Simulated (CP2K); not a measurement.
**Energy of HgS along an even scaling of the cell**

System: HgS (2 atoms in the cell).
Method: Kohn-Sham DFT of a periodic cell, PBE, GTH-PBE with UZH-TZVP basis, no spin polarisation (CP2K 2026.2).

The 6 runs differ only in the geometry, by an even scaling of the cell at fixed fractional positions. The structure derives from a Materials Project entry.

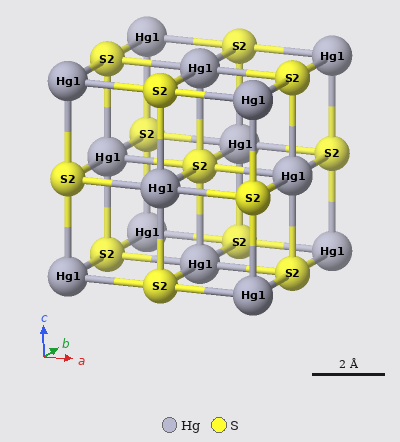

Figure 1. The structure of run 4 (ball-and-stick view of the cell 4 times as large as that of the calculation, set on its symmetry axes, seen slightly off an axis; atoms are numbered from 1 in the order of the input).

### Input of run 4
```
&GLOBAL
  PROJECT hgs_eos
  RUN_TYPE ENERGY_FORCE
  PRINT_LEVEL LOW
&END GLOBAL
&FORCE_EVAL
  METHOD QS
  STRESS_TENSOR ANALYTICAL
  &DFT
    BASIS_SET_FILE_NAME BASIS_MOLOPT_UZH
    POTENTIAL_FILE_NAME POTENTIAL_UZH
    WFN_RESTART_FILE_NAME previous-RESTART.kp
    &MGRID
      CUTOFF 450
      REL_CUTOFF 60
      NGRIDS 4
    &END MGRID
    &QS
      METHOD GPW
      EPS_DEFAULT 1.0E-10
    &END QS
    &KPOINTS
      SCHEME MONKHORST-PACK 8 8 8
      GAMMA_CENTERED T
      SYMMETRY T
      SYMMETRY_BACKEND SPGLIB
    &END KPOINTS
    &SCF
      SCF_GUESS RESTART
      EPS_SCF 1.0E-6
      MAX_SCF 100
      ADDED_MOS 10
      CHOLESKY OFF
      EPS_EIGVAL 1.0E-7
      &DIAGONALIZATION ON
        ALGORITHM STANDARD
      &END DIAGONALIZATION
      &MIXING ON
        METHOD BROYDEN_MIXING
        ALPHA 0.4
        BETA 1.5
        NBUFFER 8
      &END MIXING
      &SMEAR ON
        METHOD FERMI_DIRAC
        ELECTRONIC_TEMPERATURE [K] 580.226
      &END SMEAR
    &END SCF
    &XC
      &XC_FUNCTIONAL PBE
      &END XC_FUNCTIONAL
    &END XC
    &PRINT
      &KPOINTS ON
      &END KPOINTS
      &MULLIKEN ON
      &END MULLIKEN
      &MO ON
        ENERGIES T
        OCCUPATION_NUMBERS T
        &EACH
          QS_SCF 0
        &END EACH
        ADD_LAST NUMERIC
      &END MO
    &END PRINT
  &END DFT
  &SUBSYS
    &CELL
      ABC 3.9728758100 3.9728758100 3.9728758100
      ALPHA_BETA_GAMMA 60.0000000008 59.9999999997 59.9999999997
      PERIODIC XYZ
    &END CELL
    &COORD
      SCALED
      Hg  0.0000000000 0.0000000000 0.0000000000
      S   0.5000000000 0.5000000000 0.5000000000
    &END COORD
    &KIND Hg
      BASIS_SET TZVP-MOLOPT-PBE-GTH-q12
      POTENTIAL GTH-PBE-q12
    &END KIND
    &KIND S
      BASIS_SET TZVP-MOLOPT-PBE-GTH-q6
      POTENTIAL GTH-PBE-q6
    &END KIND
    &PRINT
      &ATOMIC_COORDINATES ON
      &END ATOMIC_COORDINATES
      &CELL ON
      &END CELL
    &END PRINT
  &END SUBSYS
  &PRINT
    &FORCES ON
    &END FORCES
    &STRESS_TENSOR ON
    &END STRESS_TENSOR
  &END PRINT
&END FORCE_EVAL
```

Command:
```bash
OMP_NUM_THREADS=1 cp2k.psmp -i hgs_eos.inp -o hgs_eos.out
```

Lattice vectors (Å) and fractional positions of run 4:
```
   3.972876    0.000000    0.000000
   1.986438    3.440611    0.000000
   1.986438    1.146870    3.243840
Hg  0.000000  0.000000  0.000000
S   0.500000  0.500000  0.500000
```

Run 5 has the same physical settings and fractional positions; its lattice vectors (Å) are:
```
   3.998674    0.000000    0.000000
   1.999337    3.462954    0.000000
   1.999337    1.154318    3.264904
```

### Results, with one run withheld

| run | volume per atom (Å³) | free energy per atom, from the lowest run given (meV) | pressure (GPa) |
| --- | --- | --- | --- |
| 1 | 20.431 | 16.69 | 4.85 |
| 2 | 20.866 | 6.06 | 3.02 |
| 3 | 21.301 | 0.08 | 1.41 |
| 4 | 22.170 | 0.00 | −1.27 |
| 5 | 22.605 | ? | ? |
| 6 | 23.040 | 12.81 | −3.36 |

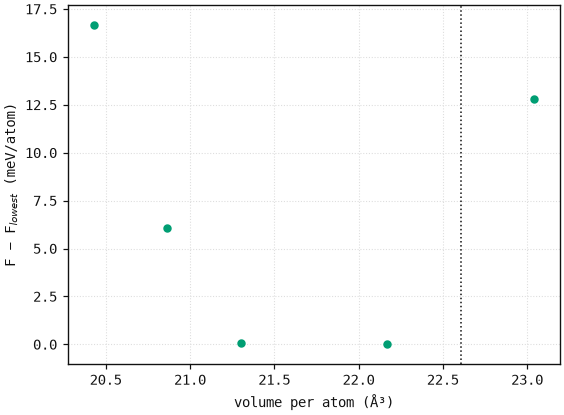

Figure 2. Free energy per atom of the runs given; the dotted line marks run 5.

What should run 5 give?

A cubic polynomial in V^(−2/3) (the Birch–Murnaghan form), fitted to the 5 runs given, misses them by under 0.01 meV per atom. With x = V^(−2/3) − 0.12922 Å⁻², it reads F = −1.3681 + 1006.4 x + 6.2627e+05 x² + 2.8682e+06 x³ (meV per atom). At run 5 it gives 4.99 meV per atom, and the run itself gives 4.99. The slope of the fit gives a pressure −dF/dV of −2.38 GPa there, and the run prints −2.38 GPa. The fit has its minimum at 21.732 Å³ per atom, where V d²F/dV² gives 66.9 GPa: the bulk modulus at this level, since symmetry fixes the shape and the positions.

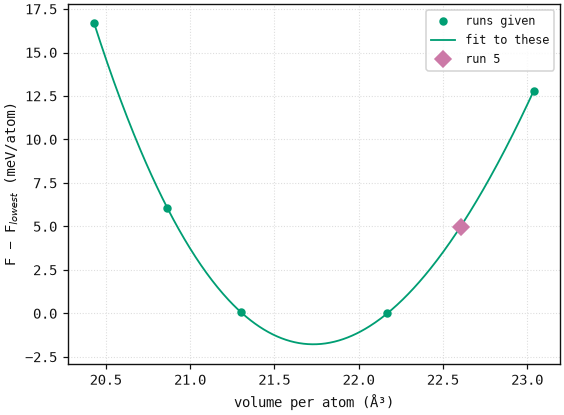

Figure 3. The fit and the withheld run.

### Some lines of the output (run 5)
```
[...]
 CELL| Volume [angstrom^3]:                                            45.209857
 CELL_REF| Volume [angstrom^3]:                                        45.209857
                        Smear method:                                FERMI_DIRAC
  Step     Update method      Time    Convergence         Total energy    Change
  Fermi energy:                                                 0.19190034566942
  Total energy:                                               -51.31822975106962
  Total energy (extrapolated to T->0):                        -51.31806032558517
 MO| E(Fermi):            0.191900 a.u.          5.221874 eV
 MO| Band gap:            0.058304 a.u.          1.586529 eV
 MO| Band gap:            0.058984 a.u.          1.605043 eV
 MO| Band gap:            0.131338 a.u.          3.573890 eV
```

Notes: Spin–orbit coupling is left out, which matters for Hg.

Timing: 6 timed runs behind this (PBE single point; inputs of 2 atoms) needed 36 to 43 s of wall time each (median 37 s), on one thread of Intel Xeon Platinum 8488C (Sapphire Rapids). The hosts were shared with other jobs.
